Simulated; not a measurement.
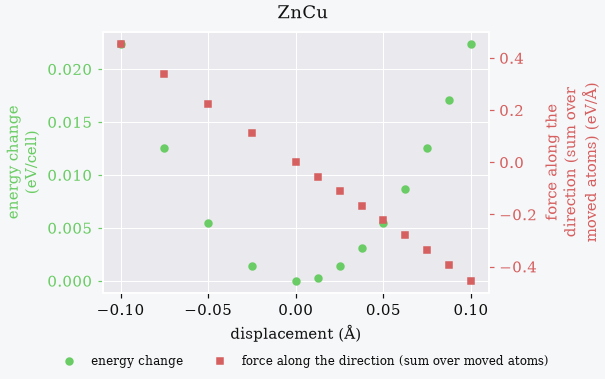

Computed with an electronic-structure code: all atoms of one element of a crystal moved along a line, all else fixed, by plane-wave density functional theory with PAW datasets, free energies less that of the undisturbed cell; scalar-relativistic. Level: PBEsol, no spin polarisation.

```
       setting                                                value
   wave cutoff                                               420 eV
        k mesh                                             16×16×16
   occupations                                             Gaussian
smearing width                                              0.15 eV
       k shift                               (0, 0, 0) (mesh steps)
         start                                             as given
 moved element                                                   Cu
     direction  (-0.5774, -0.5774, -0.5774) (Cartesian unit vector)
```

Structure:
```
CELL_PARAMETERS angstrom
2.94500 0.00000 0.00000
0.00000 2.94500 0.00000
0.00000 0.00000 2.94500
ATOMIC_POSITIONS crystal
Zn 0.50000 0.50000 0.50000
Cu 0.00000 0.00000 0.00000
```

**Figure.** Energy change and force along the direction (sum over moved atoms) against displacement for ZnCu, space group Pm-3m (No. 221).

The points at displacement −0.075, −0.025, 0.05 and 0.1 follow from computed ones by symmetry.

The energy change is 0.0224 eV/cell at displacement −0.1000 Å and 0.0224 eV/cell at 0.1000 Å; the lowest computed point is at displacement 0.0000 Å (0.0000 eV/cell). The force along the direction (sum over moved atoms) falls from 0.4548 eV/Å at displacement −0.1000 Å to −0.4548 eV/Å at 0.1000 Å, and changes sign near 0.000 Å. The harmonic force constant k (E = k x²/2 near the start) is 4.43 eV/Å².

Limits of the calculation: reference crystal is not relaxed.

Timing: 9 of the runs behind this (PBEsol single point; inputs of 2 atoms) took 9.9 to 30 s of wall time each (median 21 s), on one thread of Arm Neoverse N1 or Arm Neoverse V1. Launch command of the longest: `dft run input.yaml --threads 1 --pin off --max-ram 2560MiB --backend cpu --events-out ev --progress --plain --runs-dir out`. The hosts were shared, so the times are rough. The program was a development build.
